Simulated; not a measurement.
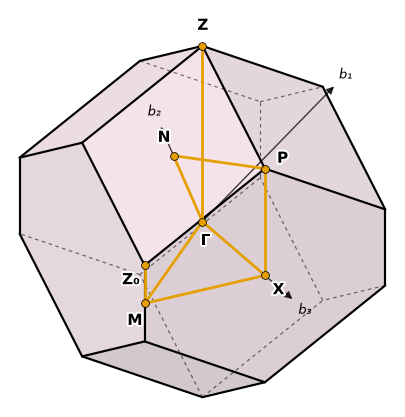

For Ta2Be, the end point of a relaxation with the program, DFT LDA, scalar-relativistic, plane waves, PAW: the first Brillouin zone and its special points. Symmetry computed with spglib at a tolerance of 0.002 Å; standard conventional cell.

Space group I4/mcm (No. 140); a = 5.948 Å, b = 5.948 Å, c = 4.773 Å, α = 90.00°, β = 90.00°, γ = 90.00°.

Labels and path follow the convention of Hinuma et al. (2017), as computed by seekpath; the arrows show the directions of the reciprocal primitive vectors b₁, b₂, b₃, in which coordinates are given; lengths include the factor 2π.

List the special points with their coordinates and distances from Γ.

Answer.
```
point      k₁     k₂      k₃  length of k (1/Å)
    Γ       0      0       0              0.000
    M    −1/2    1/2     1/2              1.056
    X       0      0     1/2              0.747
    P     1/4    1/4     1/4              0.996
    Z   0.411  0.411  −0.411              1.082
   Z₀  −0.411  0.589   0.411              1.082
    N       0    1/2       0              0.844
```

What is the zone's volume?

Answer. (2π)³ over the primitive cell's volume of 84.43 Å³: 2.94 Å⁻³.

The LDA cell relaxation behind this (6 atoms in its input) took 62 s on one thread (processor not recorded). The program was a development build.
